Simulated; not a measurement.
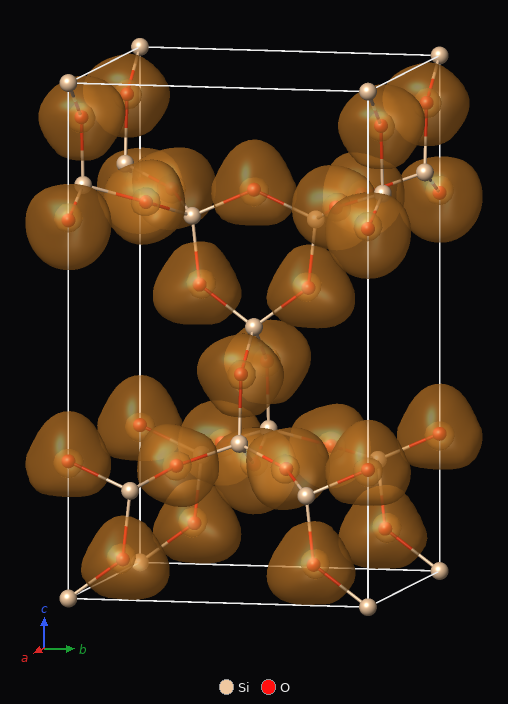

SiO$_{2}$. Isosurface of the ELF at 0.65 (orange), seen slightly off an axis. Core shells and regions of very low density are left out. Sticks mark near contacts.

Space group I-4m2; a structure from a database of computed crystals, not necessarily the ambient phase; not relaxed (largest force 0.5 eV/Å); computed pressure about 3 GPa in this cell.

Method: DFT, PBE, plane-wave PAW, default files, scalar-relativistic, frozen cores.

Core electrons are frozen (PAW), and the valence fields are smoothed inside the atomic spheres.

```yaml
crystal:
  lattice:
    - [7.19368, 0.00000, 0.00000]
    - [0.00000, 7.19368, 0.00000]
    - [0.00000, 0.00000, 12.12717]
  atoms:
    - { symbol: Si, position: [0.00000, 0.00000, 0.00000] }
    - { symbol: Si, position: [0.50000, 0.50000, 0.50000] }
    - { symbol: Si, position: [0.20599, 0.00000, 0.78778] }
    - { symbol: Si, position: [0.70599, 0.50000, 0.28778] }
    - { symbol: Si, position: [0.00000, 0.79401, 0.21222] }
    - { symbol: Si, position: [0.50000, 0.29401, 0.71222] }
    - { symbol: Si, position: [0.00000, 0.20599, 0.21222] }
    - { symbol: Si, position: [0.50000, 0.70599, 0.71222] }
    - { symbol: Si, position: [0.29401, 0.50000, 0.28778] }
    - { symbol: Si, position: [0.79401, 0.00000, 0.78778] }
    - { symbol: O, position: [0.00000, 0.18152, 0.07909] }
    - { symbol: O, position: [0.50000, 0.68152, 0.57909] }
    - { symbol: O, position: [0.18152, 0.00000, 0.92091] }
    - { symbol: O, position: [0.68152, 0.50000, 0.42091] }
    - { symbol: O, position: [0.31848, 0.50000, 0.42091] }
    - { symbol: O, position: [0.81848, 0.00000, 0.92091] }
    - { symbol: O, position: [0.00000, 0.81848, 0.07909] }
    - { symbol: O, position: [0.50000, 0.31848, 0.57909] }
    - { symbol: O, position: [0.00000, 0.00000, 0.73371] }
    - { symbol: O, position: [0.50000, 0.50000, 0.23371] }
    - { symbol: O, position: [0.00000, 0.00000, 0.26629] }
    - { symbol: O, position: [0.50000, 0.50000, 0.76629] }
    - { symbol: O, position: [0.81677, 0.31677, 0.25000] }
    - { symbol: O, position: [0.31677, 0.81677, 0.75000] }
    - { symbol: O, position: [0.31677, 0.18323, 0.75000] }
    - { symbol: O, position: [0.81677, 0.68323, 0.25000] }
    - { symbol: O, position: [0.18323, 0.31677, 0.25000] }
    - { symbol: O, position: [0.68323, 0.81677, 0.75000] }
    - { symbol: O, position: [0.18323, 0.68323, 0.25000] }
    - { symbol: O, position: [0.68323, 0.18323, 0.75000] }
```

Q: Identify the bonds, lone pairs and shells in this picture.

A: At this value the surface marks out 20 regions on O in which the atom's valence shell and bonds are merged, counted in one cell of 30 atoms. Any copies at cell faces, edges or corners count once. Along the contacts the grid gives the following. Si–O (1.61 Å): the ELF peaks at about 0.85 between the atoms; a shared but strongly polarised pair.

The run behind this (15 atoms in its input) needed 7 s of wall time on one thread of AMD EPYC 9R45 (Zen 5), with a peak memory of 0.59 GiB. The command was `dft run input.yaml --threads 1 --pin off --max-ram 3072MiB --backend cpu --events-out ev --progress --plain --runs-dir out`. The host was shared, so the time is rough. The program was a development build.
